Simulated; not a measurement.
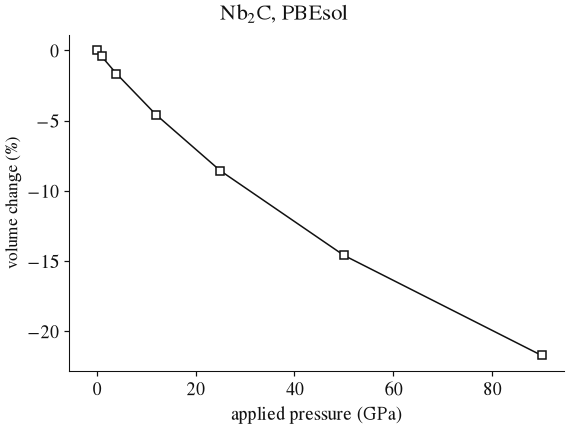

The figure shows the volume change against applied pressure for Nb₂C, space group P-3m1 (No. 164).

Starting cell:
```yaml
crystal:
  lattice:
    - [3.11010, 0.00000, 0.00000]
    - [-1.55500, 2.69340, 0.00000]
    - [0.00000, 0.00000, 4.94670]
  atoms:
    - { symbol: Nb, position: [0.66667, 0.33333, 0.74990] }
    - { symbol: Nb, position: [0.33333, 0.66667, 0.25010] }
    - { symbol: C, position: [0.00000, 0.00000, 0.00000] }
```

Method: volume, enthalpy and cell of a crystal along a series of hydrostatic pressures at zero temperature, keeping its symmetry; changes are against the given cell; the k mesh follows the cell and the gap; plane waves with PAW datasets, Γ-centred k mesh. Level: PBEsol, no spin polarisation.

- wave cutoff: 420 eV
- occupations: Gaussian
- k mesh at zero pressure: 15×15×8
- smearing width at zero pressure: 0.1 eV

The point at applied pressure −1 GPa is left out of the plot. What does the calculation give there?

```json
{"applied pressure (GPa)": "-1", "volume change (%)": "0.44"}
```

Limits of the calculation: far from the equilibrium volume.

Timing: 8 timed runs behind this (inputs of 3 atoms) took 74 s to 2.4 min of wall time each (median 79 s), on one thread (processor not recorded). Of these: PBEsol cell relaxation, 79 s. Launch command: `dft run input.yaml --threads 1 --pin off --max-ram 1331MiB --backend cpu --events-out ev --progress --plain --runs-dir out`. The program was a development build.
